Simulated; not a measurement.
System: Li₂O, space group Fm-3m (No. 225).

Input of the run:
```
crystal:
  lattice:
    - [0.0, 2.3268543819, 2.3268543819]
    - [2.3268543819, 0.0, 2.3268543819]
    - [2.3268543819, 2.3268543819, 0.0]
  atoms:
    - { symbol: O, position: [0.0, 0.0, 0.0] }
    - { symbol: Li, position: [0.25, 0.25, 0.25] }
    - { symbol: Li, position: [0.75, 0.75, 0.75] }
hamiltonian:
  xc: lda
  pseudopotentials: { kind: paw }
kpoints:
  mp_grid: { grid: [7, 7, 7] }
scf:
  occupations: { method: fixed }
phonons:
  method: dfpt
  dielectric: true
  rigid_motions: translations
```

Run as:
```bash
dft run input.yaml --threads 2 --pin off --max-ram 5632MiB --backend cpu --events-out ev --progress --plain --runs-dir out
```

Method: Born effective charges by linear response at the zone centre, in units of the proton charge, Cartesian axes of the given cell; plane-wave DFT, no spin polarisation. Level: LDA.

- k mesh: 7×7×7
- occupations: fixed
- potentials: built-in PAW
- wave cutoff: 420 eV
- density cutoff: 1680 eV
- program settings: xc grid level 2, xc grid task dfpt_response

Describe the result: the mean Born effective charge of each atom. The cases: O; Li 1; Li 2.

The largest in size is that of O, −1.81 e, and the charges add up to 0.00 e. The charges are isotropic.

| atom | mean Born effective charge (e) |
| --- | --- |
| O | −1.808 |
| Li 1 | 0.904 |
| Li 2 | 0.904 |

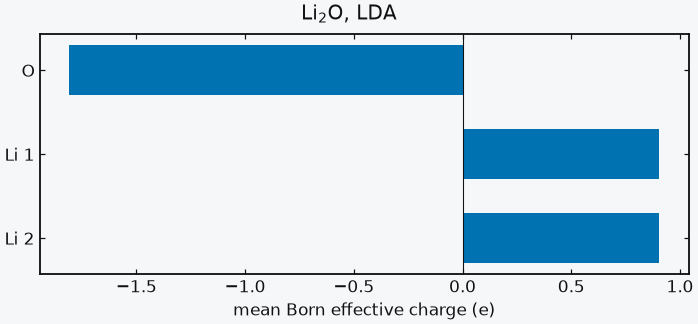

The LDA phonon run behind this took 2.1 s on 2 threads of Intel Xeon Platinum 8488C (Sapphire Rapids), with a peak memory of 0.42 GiB. The host was shared with other jobs. The program was a development build.
